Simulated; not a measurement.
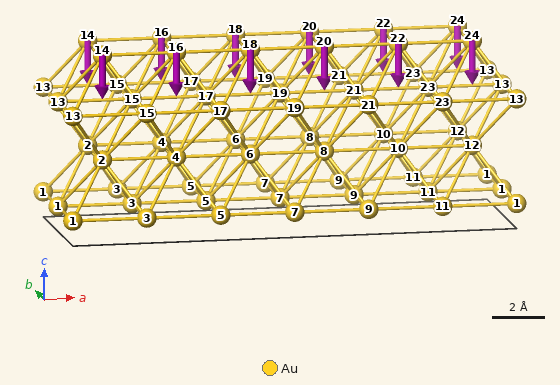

This is a constrained relaxation of a slab of composition Au (cut from the Fm-3m phase). The starting structure is drawn; purple arrows show the displacements, 50 times their true length.

The picture is a ball-and-stick view of the 1 × 2 repeat of the cell, outlined in the plane, without the vacuum, seen slightly off an axis.

Case: flat (0 0 1) slab. 12 atoms are held fixed.

Method: DFT PBE, scalar-relativistic, plane waves, PAW. Set-up: plane-wave cutoff 420 eV; k-point mesh 2 × 12 × 1; occupations gaussian; smearing width 0.1 eV; no spin polarisation; dipole correction; atoms relaxed in a fixed cell; force threshold 0.02 eV/Å; at most 45 steps.

Q: Describe the change and its energy.

A: The largest moves, 0.035 Å, are those of Au14, Au16, Au18, Au20, Au22 and Au24. Au14 goes along the normal (−c). The lattice vectors keep their values. Near-neighbour distances that change, for instance: Au13–Au14 2.940 → 2.918 Å. Over 2 geometry steps the energy falls by 10.9 meV per cell of the calculation. Largest force component left free by the constraints: 0.11 eV/Å at the start, 0.0015 eV/Å at the end. The run took 3.2 min on 4 threads of Intel(R) Xeon(R) 6975P-C (Granite Rapids), with other jobs on the host, peak memory 6.3 GiB.
